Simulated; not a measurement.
MoWS4: geometry relaxation (part 1 of 2)

- system: MoWS4 (6 atoms in the cell)
- method: DFT, r2SCAN+rVV10, plane waves, PAW, no spin polarisation

The structure derives from a Materials Project entry. The geometry comes from this level: pbe-d3bj.

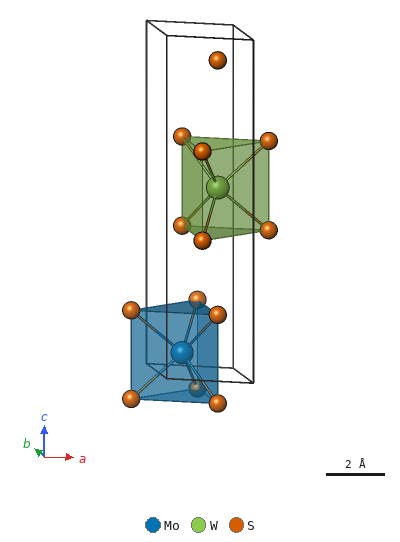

**Figure 1.** The structure as given in the input (polyhedral view of the cell of the calculation, seen slightly off an axis; polyhedra are completed across the faces of the cell). An atom can appear more than once, as a periodic image.

Results in brief

- outcome: converged
- space group (tolerance 0.01 Å): P-6m2 (187)
- electrons treated: 52
- free energy: −18987.3475 eV
- Fermi energy: 11.397 eV
- pressure: 0.00 GPa
- final volume: 108.57 Å³
- largest force (length of the vector) at the end: under 0.001 eV/Å
- final cell: a = 3.171 Å, b = 3.171 Å, c = 12.465 Å, α = 90.00°, β = 90.00°, γ = 120.00°
- hardware: 4 threads of Arm Neoverse V2, 24 GiB of memory available, shared host
- wall time: 80 s (CPU time 5.1 min)
- peak memory: 0.77 GiB

Spin–orbit coupling is left out, which matters for W.

Input file
```yaml
crystal:
  lattice:
    - [3.1517636997, 0.0, 0.0]
    - [-1.5758818499, 2.7295074307, 0.0]
    - [0.0, 0.0, 12.1186006585]
  atoms:
    - { symbol: Mo, position: [0.3333333333, 0.6666666667, 0.05091446] }
    - { symbol: W, position: [0.6666666667, 0.3333333333, 0.5509538789] }
    - { symbol: S, position: [0.3333333333, 0.6666666667, 0.6809831154] }
    - { symbol: S, position: [0.6666666667, 0.3333333333, -0.0782103632] }
    - { symbol: S, position: [0.6666666667, 0.3333333333, 0.180040436] }
    - { symbol: S, position: [0.3333333333, 0.6666666667, 0.420923463] }
kpoints:
  mp_grid: { grid: [12, 12, 2] }
hamiltonian:
  xc: r2scan
  dispersion: rvv10
scf:
  occupations: { method: fermi_dirac, width: 0.02 }
relax:
  f_tol: 0.005
  cell: {}
```

Launch command:
```bash
dft run input.yaml --threads 4 --pin off --max-ram 5529MiB --backend cpu --events-out ev --progress --plain --runs-dir out
```

Output
```
Engine: dft, aarch64-unknown-linux-gnu
Pseudopotentials: kind: paw
Pseudopotential: Mo, paw, valence charge 14, recommended cutoff 500 eV (meta_gga), Mo.paw
Pseudopotential: W, paw, valence charge 14, recommended cutoff 500 eV (meta_gga), W.paw
Pseudopotential: S, paw, valence charge 6, recommended cutoff 500 eV (meta_gga), S.paw
Functional definition: r2SCAN+rVV10
  parameter k0 = 0.174
  parameter k1 = 0.065
  parameter a1 = 4.9479
  exchange = r2scan_x(k0 = k0, k1 = k1, a1 = a1)
  correlation = r2scan_c + rvv10(11.95, 0.0093)
Crystal: 6 atoms, lattice volume = 104.253 Å³
Basis set: ecut = 500 eV, 2625 PW (Γ), exchange–correlation on 108×108×400 points (64 copies of the dense FFT grid, shifted against one another)
Bands: 32, of which v1, the nominal top of the filled ones, is band 26 counted from 1 (25 counted from 0)
Symmetry: 6 space group operations
Space group: P3m1 (ITA 156), of the structure as read, at distance tolerance 4.7e-5 Å
k-points: 38 of 288 (time reversal used)
Non-local potential: Mo, projectors of the file, l = 0: 3, l = 1: 2, l = 2: 2, l = 3: 1
Non-local potential: W, projectors of the file, l = 0: 3, l = 1: 2, l = 2: 2, l = 3: 1
Non-local potential: S, projectors of the file, l = 0: 2, l = 1: 2, l = 2: 2
PAW form: soft (Blöchl's): semilocal exchange-correlation on the pseudo side does not see the compensation charge
rVV10 density: all electrons in the spheres
PAW frozen core: Mo, regenerated for the run's functional (the file was generated under x = pbe(κ = 0.804, μ = 0.2195149727645171), c = pbe(β = 0.06672455060314922))
PAW frozen core: W, regenerated for the run's functional (the file was generated under x = pbe(κ = 0.804, μ = 0.2195149727645171), c = pbe(β = 0.06672455060314922))
PAW frozen core: S, regenerated for the run's functional (the file was generated under x = pbe(κ = 0.804, μ = 0.2195149727645171), c = pbe(β = 0.06672455060314922))
PAW one-centre angular grid: Mo, 590 points (default); XC on 160 Gauss nodes
PAW one-centre angular grid: W, 590 points (default); XC on 160 Gauss nodes
PAW one-centre angular grid: S, 302 points (default); XC on 160 Gauss nodes
Initial density: superposition of atomic densities (neutral atoms: chi_scale 0, normalization atom), corrected by the library's trained network
Initial wavefunctions: pseudopotential atomic-orbital guess
Functional: x = r2scan, c = r2scan + rvv10(b = 11.95, C = 0.0093); τ floored in thin density (d = 2e-4 eV/Å³)
SCF iter   1: F=—  HF=-18987.209869 eV  |F-HF|=—  |Δ(HF+E_count)|=         —  Δρ=9.95e-3  dr2=1.67e-1  dr2_τ=1.35e-1  ethr=1.77e-3  ⟨swp⟩=7.1  Hψ=5941  notcnv=0
preconditioner: auto → Resta (q_TF=auto, 2.430 Å⁻¹)  ε∞=7.4  [insulator: Δε(μ)=0.896 eV  Ē_g=8.615 eV  σ=0.020 eV  W_gap=1.00  n_scr=26 (ndim 8)  ℏωp=21.8 eV  f_vac=0.010  D(μ)=0.00/eV (n_scr^D=0)  ε∞_Penn≈7.4]
SCF iter   2: F=—  HF=-18987.312536 eV  |F-HF|=—  |Δ(HF+E_count)|=   1.03e-1  Δρ=5.25e-3  dr2=1.94e-2  dr2_τ=5.16e-3  ethr=3.20e-4  ⟨swp⟩=3.0  Hψ=2299  notcnv=0  defer=53
SCF iter   3: F=—  HF=-18987.315580 eV  |F-HF|=—  |Δ(HF+E_count)|=   3.04e-3  Δρ=2.96e-3  dr2=8.24e-3  dr2_τ=4.78e-4  ethr=3.74e-5  ⟨swp⟩=2.1  Hψ=1781  notcnv=0  defer=53
SCF iter   4: F=—  HF=-18987.317590 eV  |F-HF|=—  |Δ(HF+E_count)|=   2.01e-3  Δρ=4.34e-4  dr2=4.13e-4  dr2_τ=2.49e-5  ethr=1.58e-5  ⟨swp⟩=2.8  Hψ=1897  notcnv=0  defer=53
SCF iter   5: F=—  HF=-18987.317595 eV  |F-HF|=—  |Δ(HF+E_count)|=   5.31e-6  Δρ=2.74e-4  dr2=2.40e-4  dr2_τ=2.48e-5  ethr=7.95e-7  ⟨swp⟩=2.3  Hψ=1830  notcnv=0  defer=53
SCF iter   6: F=—  HF=-18987.317563 eV  |F-HF|=—  |Δ(HF+E_count)|=   3.24e-5  Δρ=9.43e-5  dr2=2.15e-5  dr2_τ=1.28e-6  ethr=4.61e-7  ⟨swp⟩=2.0  Hψ=1614  notcnv=0  defer=53
SCF iter   7: F=—  HF=-18987.317564 eV  |F-HF|=—  |Δ(HF+E_count)|=   1.35e-6  Δρ=2.22e-5  dr2=8.30e-7  dr2_τ=6.09e-8  ethr=4.13e-8  ⟨swp⟩=2.1  Hψ=1739  notcnv=0  defer=53
SCF iter   8: F=-18987.317564 eV  HF=-18987.317564 eV  |F-HF|=1.76e-9  |Δ(HF+E_count)|=   2.98e-7  Δρ=4.95e-6  dr2=4.01e-8  dr2_τ=1.40e-9  ethr=1.92e-10  ⟨swp⟩=3.6  Hψ=5087  notcnv=0
SCF 1 converged in 8 iterations: F = -18987.317564 eV  dr2 = 4.01e-8
  greatest PAW one-centre occupation: 0.999 electrons in one spin orbital (limit 2), on the W atom at site 1 (counted from 0), in its partial waves of l = 0
relax step   1: F+E_penalty+E_count = -18987.31756434 eV  Δ(F+E_penalty+E_count) = +0.000e0 eV  max|allowed force component| = 2.346e-1 eV/Å  Δτ_max = 0.0000 Å  P = +1.340 GPa  Ω = 104.253 Å³  (8 SCF iters, dr2 threshold 1.00e-7 eV, accepted)
Crystal: 6 atoms, lattice volume = 114.409 Å³
Basis set: ecut = 500 eV, 2873 PW (Γ), exchange–correlation on 108×108×400 points (64 copies of the dense FFT grid, shifted against one another)
rVV10 density: all electrons in the spheres
Initial density: handed on by an earlier stage of this run
Initial wavefunctions: those handed on with the density
iter 1 solved again at ethr=2.57e-4 eV; its pass at ethr=3.10e-3 eV (dr2=1.34e-1 eV) is discarded
SCF iter   1: F=—  HF=-18986.494363 eV  |F-HF|=—  |Δ(HF+E_count)|=         —  Δρ=9.73e-3  dr2=1.34e-1  dr2_τ=5.10e-1  ethr=2.57e-4  ⟨swp⟩=1.2  Hψ=6613  notcnv=0
automatic band count: iteration 1 solves 30 bands in place of 32: the levels show a gap, and the empty bands left out lie too high to hold charge; the band table lists the bands solved (type scf.n_extra_bands for more)
preconditioner: auto → Resta (q_TF=auto, 2.392 Å⁻¹)  ε∞=7.6  [insulator: Δε(μ)=0.642 eV  Ē_g=8.102 eV  σ=0.020 eV  W_gap=1.00  n_scr=26 (ndim 8)  ℏωp=20.8 eV  f_vac=0.058  D(μ)=0.00/eV (n_scr^D=0)  ε∞_Penn≈7.6]
SCF iter   2: F=—  HF=-18987.251615 eV  |F-HF|=—  |Δ(HF+E_count)|=   7.57e-1  Δρ=6.92e-3  dr2=6.07e-2  dr2_τ=1.80e-3  ethr=2.57e-4  ⟨swp⟩=2.8  Hψ=2201  notcnv=0
SCF iter   3: F=—  HF=-18987.247068 eV  |F-HF|=—  |Δ(HF+E_count)|=   4.55e-3  Δρ=2.71e-3  dr2=2.39e-2  dr2_τ=3.00e-3  ethr=1.17e-4  ⟨swp⟩=2.8  Hψ=2013  notcnv=0
SCF iter   4: F=—  HF=-18987.244656 eV  |F-HF|=—  |Δ(HF+E_count)|=   2.41e-3  Δρ=1.27e-3  dr2=2.37e-3  dr2_τ=2.32e-4  ethr=4.60e-5  ⟨swp⟩=2.6  Hψ=1799  notcnv=0
SCF iter   5: F=—  HF=-18987.244576 eV  |F-HF|=—  |Δ(HF+E_count)|=   7.97e-5  Δρ=5.95e-4  dr2=1.02e-3  dr2_τ=6.71e-5  ethr=4.56e-6  ⟨swp⟩=2.2  Hψ=1840  notcnv=0
SCF iter   6: F=—  HF=-18987.244560 eV  |F-HF|=—  |Δ(HF+E_count)|=   1.58e-5  Δρ=2.63e-4  dr2=1.73e-4  dr2_τ=2.54e-5  ethr=1.97e-6  ⟨swp⟩=2.1  Hψ=1709  notcnv=0
SCF iter   7: F=—  HF=-18987.244538 eV  |F-HF|=—  |Δ(HF+E_count)|=   2.24e-5  Δρ=7.03e-5  dr2=1.43e-5  dr2_τ=3.39e-7  ethr=3.33e-7  ⟨swp⟩=2.0  Hψ=1686  notcnv=0
SCF iter   8: F=—  HF=-18987.244536 eV  |F-HF|=—  |Δ(HF+E_count)|=   1.68e-6  Δρ=1.48e-5  dr2=1.49e-6  dr2_τ=3.88e-8  ethr=2.74e-8  ⟨swp⟩=2.0  Hψ=1633  notcnv=0
SCF iter   9: F=-18987.244536 eV  HF=-18987.244536 eV  |F-HF|=1.19e-7  |Δ(HF+E_count)|=   2.97e-7  Δρ=6.11e-6  dr2=1.68e-7  dr2_τ=7.15e-9  ethr=1.15e-9  ⟨swp⟩=5.0  Hψ=4198  notcnv=0
SCF 2 converged in 9 iterations: F = -18987.244536 eV  dr2 = 1.68e-7
relax step   2: F+E_penalty+E_count = -18987.24453597 eV  Δ(F+E_penalty+E_count) = +7.303e-2 eV  max|allowed force component| = 6.624e-1 eV/Å  Δτ_max = 0.1315 Å  P = -0.570 GPa  Ω = 114.409 Å³  energy of the carried Pulay correction = -2.624e-3 eV  (9 SCF iters, dr2 threshold 6.00e-7 eV, rejected (line search))
Crystal: 6 atoms, lattice volume = 108.180 Å³
Basis set: ecut = 500 eV, 2763 PW (Γ), exchange–correlation on 108×108×400 points (64 copies of the dense FFT grid, shifted against one another)
rVV10 density: all electrons in the spheres
iter 1 solved again at ethr=1.22e-4 eV; its pass at ethr=3.10e-3 eV (dr2=6.33e-2 eV) is discarded
SCF iter   1: F=—  HF=-18987.298056 eV  |F-HF|=—  |Δ(HF+E_count)|=         —  Δρ=5.99e-3  dr2=6.42e-2  dr2_τ=1.73e-1  ethr=1.22e-4  ⟨swp⟩=2.0  Hψ=6502  notcnv=0
automatic band count: iteration 1 solves 30 bands in place of 32: the levels show a gap, and the empty bands left out lie too high to hold charge; the band table lists the bands solved (type scf.n_extra_bands for more)
preconditioner: auto → Resta (q_TF=auto, 2.415 Å⁻¹)  ε∞=7.9  [insulator: Δε(μ)=0.859 eV  Ē_g=8.179 eV  σ=0.020 eV  W_gap=1.00  n_scr=26 (ndim 8)  ℏωp=21.4 eV  f_vac=0.011  D(μ)=0.00/eV (n_scr^D=0)  ε∞_Penn≈7.9]
SCF iter   2: F=—  HF=-18987.347413 eV  |F-HF|=—  |Δ(HF+E_count)|=   4.94e-2  Δρ=4.16e-3  dr2=1.93e-2  dr2_τ=7.80e-4  ethr=1.22e-4  ⟨swp⟩=2.7  Hψ=2083  notcnv=0
SCF iter   3: F=—  HF=-18987.347338 eV  |F-HF|=—  |Δ(HF+E_count)|=   7.55e-5  Δρ=1.75e-3  dr2=1.02e-2  dr2_τ=1.33e-3  ethr=3.71e-5  ⟨swp⟩=3.0  Hψ=1958  notcnv=0
SCF iter   4: F=—  HF=-18987.346163 eV  |F-HF|=—  |Δ(HF+E_count)|=   1.17e-3  Δρ=6.17e-4  dr2=7.15e-4  dr2_τ=4.32e-5  ethr=1.95e-5  ⟨swp⟩=2.1  Hψ=1718  notcnv=0
SCF iter   5: F=—  HF=-18987.346103 eV  |F-HF|=—  |Δ(HF+E_count)|=   5.99e-5  Δρ=3.34e-4  dr2=3.43e-4  dr2_τ=2.99e-5  ethr=1.37e-6  ⟨swp⟩=2.0  Hψ=1670  notcnv=0
SCF iter   6: F=—  HF=-18987.346070 eV  |F-HF|=—  |Δ(HF+E_count)|=   3.31e-5  Δρ=1.05e-4  dr2=2.30e-5  dr2_τ=4.05e-6  ethr=6.60e-7  ⟨swp⟩=2.1  Hψ=1608  notcnv=0
SCF iter   7: F=—  HF=-18987.346065 eV  |F-HF|=—  |Δ(HF+E_count)|=   5.57e-6  Δρ=3.25e-5  dr2=2.51e-6  dr2_τ=4.88e-8  ethr=4.42e-8  ⟨swp⟩=2.0  Hψ=1733  notcnv=0
SCF iter   8: F=—  HF=-18987.346066 eV  |F-HF|=—  |Δ(HF+E_count)|=   8.49e-7  Δρ=6.23e-6  dr2=2.05e-7  dr2_τ=4.84e-9  ethr=4.82e-9  ⟨swp⟩=2.0  Hψ=1721  notcnv=0
SCF iter   9: F=—  HF=-18987.346066 eV  |F-HF|=—  |Δ(HF+E_count)|=   2.65e-8  Δρ=2.77e-6  dr2=2.58e-8  dr2_τ=1.09e-9  ethr=3.95e-10  ⟨swp⟩=2.0  Hψ=1656  notcnv=0
SCF iter  10: F=—  HF=-18987.346066 eV  |F-HF|=—  |Δ(HF+E_count)|=   3.33e-9  Δρ=7.09e-7  dr2=1.96e-9  dr2_τ=5.82e-11  ethr=4.95e-11  ⟨swp⟩=2.0  Hψ=1697  notcnv=0
SCF iter  11: F=—  HF=-18987.346066 eV  |F-HF|=—  |Δ(HF+E_count)|=  6.91e-11  Δρ=3.61e-7  dr2=7.75e-10  dr2_τ=2.67e-11  ethr=3.78e-12  ⟨swp⟩=2.1  Hψ=1686  notcnv=0
SCF iter  12: F=-18987.346066 eV  HF=-18987.346066 eV  |F-HF|=3.64e-12  |Δ(HF+E_count)|=  6.55e-11  Δρ=9.10e-8  dr2=1.93e-11  dr2_τ=9.42e-13  ethr=1.00e-12  ⟨swp⟩=4.0  Hψ=4780  notcnv=0
SCF 3 converged in 12 iterations: F = -18987.346066 eV  dr2 = 1.93e-11
relax step   3: F+E_penalty+E_count = -18987.34606559 eV  Δ(F+E_penalty+E_count) = -2.850e-2 eV  max|allowed force component| = 2.478e-2 eV/Å  Δτ_max = 0.0517 Å  P = +0.094 GPa  Ω = 108.180 Å³  energy of the carried Pulay correction = -1.044e-3 eV  (12 SCF iters, accepted)
Crystal: 6 atoms, lattice volume = 108.425 Å³
rVV10 density: all electrons in the spheres
iter 1 solved again at ethr=1.96e-7 eV; its pass at ethr=3.10e-3 eV (dr2=1.02e-4 eV) is discarded
SCF iter   1: F=—  HF=-18987.345672 eV  |F-HF|=—  |Δ(HF+E_count)|=         —  Δρ=3.33e-4  dr2=9.54e-5  dr2_τ=6.76e-4  ethr=1.96e-7  ⟨swp⟩=3.3  Hψ=7036  notcnv=0
automatic band count: iteration 1 solves 30 bands in place of 32: the levels show a gap, and the empty bands left out lie too high to hold charge; the band table lists the bands solved (type scf.n_extra_bands for more)
preconditioner: auto → Resta (q_TF=auto, 2.414 Å⁻¹)  ε∞=7.8  [insulator: Δε(μ)=0.976 eV  Ē_g=8.185 eV  σ=0.020 eV  W_gap=1.00  n_scr=26 (ndim 8)  ℏωp=21.4 eV  f_vac=0.017  D(μ)=0.00/eV (n_scr^D=0)  ε∞_Penn≈7.8]
SCF iter   2: F=—  HF=-18987.346335 eV  |F-HF|=—  |Δ(HF+E_count)|=   6.63e-4  Δρ=2.12e-4  dr2=3.42e-5  dr2_τ=1.60e-6  ethr=1.83e-7  ⟨swp⟩=2.0  Hψ=2090  notcnv=0
SCF iter   3: F=—  HF=-18987.346342 eV  |F-HF|=—  |Δ(HF+E_count)|=   6.29e-6  Δρ=7.24e-5  dr2=1.11e-5  dr2_τ=1.72e-6  ethr=6.58e-8  ⟨swp⟩=2.0  Hψ=1773  notcnv=0
SCF iter   4: F=—  HF=-18987.346341 eV  |F-HF|=—  |Δ(HF+E_count)|=   1.00e-6  Δρ=2.24e-5  dr2=7.74e-7  dr2_τ=1.71e-7  ethr=2.14e-8  ⟨swp⟩=2.0  Hψ=1640  notcnv=0
SCF iter   5: F=-18987.346341 eV  HF=-18987.346341 eV  |F-HF|=1.05e-7  |Δ(HF+E_count)|=   7.60e-8  Δρ=1.13e-5  dr2=2.53e-7  dr2_τ=4.01e-9  ethr=6.07e-10  ⟨swp⟩=4.9  Hψ=4348  notcnv=0
SCF 4 converged in 5 iterations: F = -18987.346341 eV  dr2 = 2.53e-7
relax step   4: F+E_penalty+E_count = -18987.34634061 eV  Δ(F+E_penalty+E_count) = -2.750e-4 eV  max|allowed force component| = 1.174e-2 eV/Å  Δτ_max = 0.0043 Å  P = +0.063 GPa  Ω = 108.425 Å³  energy of the carried Pulay correction = -1.108e-3 eV  (5 SCF iters, dr2 threshold 3.15e-7 eV, accepted)
Crystal: 6 atoms, lattice volume = 108.515 Å³
rVV10 density: all electrons in the spheres
iter 1 solved again at ethr=2.79e-8 eV; its pass at ethr=3.10e-3 eV (dr2=1.45e-5 eV) is discarded
SCF iter   1: F=—  HF=-18987.346290 eV  |F-HF|=—  |Δ(HF+E_count)|=         —  Δρ=7.74e-5  dr2=1.61e-5  dr2_τ=4.67e-5  ethr=2.79e-8  ⟨swp⟩=3.3  Hψ=6434  notcnv=0
automatic band count: iteration 1 solves 30 bands in place of 32: the levels show a gap, and the empty bands left out lie too high to hold charge; the band table lists the bands solved (type scf.n_extra_bands for more)
preconditioner: auto → Resta (q_TF=auto, 2.413 Å⁻¹)  ε∞=7.8  [insulator: Δε(μ)=0.985 eV  Ē_g=8.183 eV  σ=0.020 eV  W_gap=1.00  n_scr=26 (ndim 8)  ℏωp=21.4 eV  f_vac=0.017  D(μ)=0.00/eV (n_scr^D=0)  ε∞_Penn≈7.8]
SCF iter   2: F=—  HF=-18987.346334 eV  |F-HF|=—  |Δ(HF+E_count)|=   4.41e-5  Δρ=5.17e-5  dr2=4.08e-6  dr2_τ=4.69e-7  ethr=2.79e-8  ⟨swp⟩=2.1  Hψ=2012  notcnv=0
SCF iter   3: F=—  HF=-18987.346334 eV  |F-HF|=—  |Δ(HF+E_count)|=   3.69e-7  Δρ=2.53e-5  dr2=1.36e-6  dr2_τ=8.64e-8  ethr=7.85e-9  ⟨swp⟩=2.2  Hψ=1609  notcnv=0
SCF iter   4: F=—  HF=-18987.346334 eV  |F-HF|=—  |Δ(HF+E_count)|=   9.77e-8  Δρ=9.51e-6  dr2=2.27e-7  dr2_τ=2.68e-8  ethr=2.61e-9  ⟨swp⟩=2.0  Hψ=1599  notcnv=0
SCF iter   5: F=—  HF=-18987.346334 eV  |F-HF|=—  |Δ(HF+E_count)|=   3.18e-8  Δρ=5.28e-6  dr2=8.86e-8  dr2_τ=3.44e-9  ethr=4.37e-10  ⟨swp⟩=2.0  Hψ=1609  notcnv=0
SCF iter   6: F=-18987.346334 eV  HF=-18987.346334 eV  |F-HF|=5.30e-9  |Δ(HF+E_count)|=   1.32e-8  Δρ=1.51e-6  dr2=8.00e-9  dr2_τ=5.10e-10  ethr=9.64e-11  ⟨swp⟩=4.7  Hψ=3951  notcnv=0
SCF 5 converged in 6 iterations: F = -18987.346334 eV  dr2 = 8.00e-9
relax step   5: F+E_penalty+E_count = -18987.34633360 eV  Δ(F+E_penalty+E_count) = +7.015e-6 eV  max|allowed force component| = 1.585e-2 eV/Å  Δτ_max = 0.0007 Å  P = -0.045 GPa  Ω = 108.515 Å³  energy of the carried Pulay correction = -1.132e-3 eV  (6 SCF iters, dr2 threshold 5.01e-8 eV, accepted)
Crystal: 6 atoms, lattice volume = 108.564 Å³
rVV10 density: all electrons in the spheres
iter 1 solved again at ethr=8.61e-8 eV; its pass at ethr=3.10e-3 eV (dr2=4.48e-5 eV) is discarded
SCF iter   1: F=—  HF=-18987.345985 eV  |F-HF|=—  |Δ(HF+E_count)|=         —  Δρ=2.35e-4  dr2=4.00e-5  dr2_τ=8.65e-4  ethr=8.61e-8  ⟨swp⟩=3.2  Hψ=6192  notcnv=0
automatic band count: iteration 1 solves 30 bands in place of 32: the levels show a gap, and the empty bands left out lie too high to hold charge; the band table lists the bands solved (type scf.n_extra_bands for more)
preconditioner: auto → Resta (q_TF=auto, 2.413 Å⁻¹)  ε∞=7.8  [insulator: Δε(μ)=0.988 eV  Ē_g=8.184 eV  σ=0.020 eV  W_gap=1.00  n_scr=26 (ndim 8)  ℏωp=21.4 eV  f_vac=0.018  D(μ)=0.00/eV (n_scr^D=0)  ε∞_Penn≈7.8]
SCF iter   2: F=—  HF=-18987.346341 eV  |F-HF|=—  |Δ(HF+E_count)|=   3.56e-4  Δρ=1.55e-4  dr2=1.51e-5  dr2_τ=9.59e-7  ethr=7.69e-8  ⟨swp⟩=2.0  Hψ=2090  notcnv=0
SCF iter   3: F=—  HF=-18987.346342 eV  |F-HF|=—  |Δ(HF+E_count)|=   1.42e-6  Δρ=3.01e-5  dr2=2.89e-6  dr2_τ=3.94e-7  ethr=2.90e-8  ⟨swp⟩=3.0  Hψ=2110  notcnv=0
SCF iter   4: F=—  HF=-18987.346342 eV  |F-HF|=—  |Δ(HF+E_count)|=   1.43e-7  Δρ=1.27e-5  dr2=2.66e-7  dr2_τ=2.71e-8  ethr=5.56e-9  ⟨swp⟩=2.0  Hψ=1530  notcnv=0
SCF iter   5: F=—  HF=-18987.346342 eV  |F-HF|=—  |Δ(HF+E_count)|=   1.79e-8  Δρ=6.24e-6  dr2=6.51e-8  dr2_τ=6.83e-9  ethr=5.12e-10  ⟨swp⟩=2.1  Hψ=1677  notcnv=0
SCF iter   6: F=—  HF=-18987.346342 eV  |F-HF|=—  |Δ(HF+E_count)|=   4.94e-9  Δρ=3.97e-6  dr2=2.80e-8  dr2_τ=1.73e-9  ethr=1.25e-10  ⟨swp⟩=2.0  Hψ=1631  notcnv=0
SCF iter   7: F=-18987.346342 eV  HF=-18987.346342 eV  |F-HF|=5.24e-10  |Δ(HF+E_count)|=  4.07e-10  Δρ=7.90e-7  dr2=1.31e-9  dr2_τ=8.40e-11  ethr=3.02e-11  ⟨swp⟩=4.2  Hψ=3959  notcnv=0
SCF 6 converged in 7 iterations: F = -18987.346342 eV  dr2 = 1.31e-9
relax step   6: F+E_penalty+E_count = -18987.34634202 eV  Δ(F+E_penalty+E_count) = -8.426e-6 eV  max|allowed force component| = 2.620e-3 eV/Å  Δτ_max = 0.0034 Å  P = +0.003 GPa  Ω = 108.564 Å³  energy of the carried Pulay correction = -1.144e-3 eV  (7 SCF iters, dr2 threshold 1.57e-8 eV, accepted)
Crystal: 6 atoms, lattice volume = 108.593 Å³
rVV10 density: all electrons in the spheres
iter 1 solved again at ethr=3.48e-7 eV; its pass at ethr=3.10e-3 eV (dr2=1.81e-4 eV) is discarded
```
